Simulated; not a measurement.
```cif
data_structure
_symmetry_space_group_name_H-M 'P 1'
_symmetry_Int_Tables_number 1
_cell_length_a 3.2794
_cell_length_b 3.2794
_cell_length_c 5.2949
_cell_angle_alpha 90.000
_cell_angle_beta 90.000
_cell_angle_gamma 120.000
_cell_volume 49.32
loop_
_atom_site_label
_atom_site_type_symbol
_atom_site_fract_x
_atom_site_fract_y
_atom_site_fract_z
_atom_site_occupancy
Zn1 Zn 0.33333 0.66667 0.99794 1
Zn2 Zn 0.66667 0.33333 0.49794 1
O1 O 0.33333 0.66667 0.37706 1
O2 O 0.66667 0.33333 0.87706 1
```

Space group P6₃mc; a cell that goes back to a database of computed crystals (as listed there, or changed since), not necessarily the ambient phase.

The calculation used DFT PBE, scalar-relativistic, plane waves, PAW.

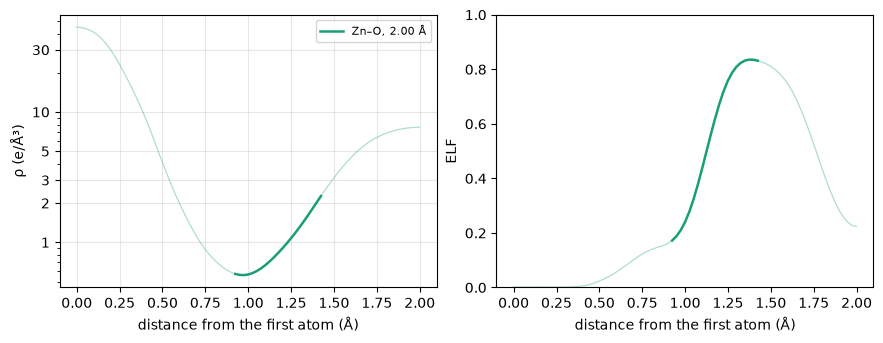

ZnO. Valence electron density and ELF along straight lines between neighbouring atoms. Thin, pale parts lie inside the atomic spheres.

The density is the valence pseudo-density of a PAW calculation; it isn't the true density close to the nuclei.

What can be read from the curves?

Zn–O (2.00 Å): ρ is about 0.57 e/Å³ halfway; the ELF peaks at about 0.85 in the valence shell of O, 0.6 Å from its nucleus, and is about 0.25 at the midpoint (no shared electron pair shows on this line).

Timing: the PBE cell relaxation behind this (4 atoms in its input) took 38 s of wall time on one thread of Arm Neoverse V1, with a peak memory of 0.38 GiB. The command was `dft run input.yaml --threads 1 --pin off --max-ram 2560MiB --backend cpu --events-out ev --progress --plain --runs-dir out`. The host was shared with other jobs. The program was a development build.
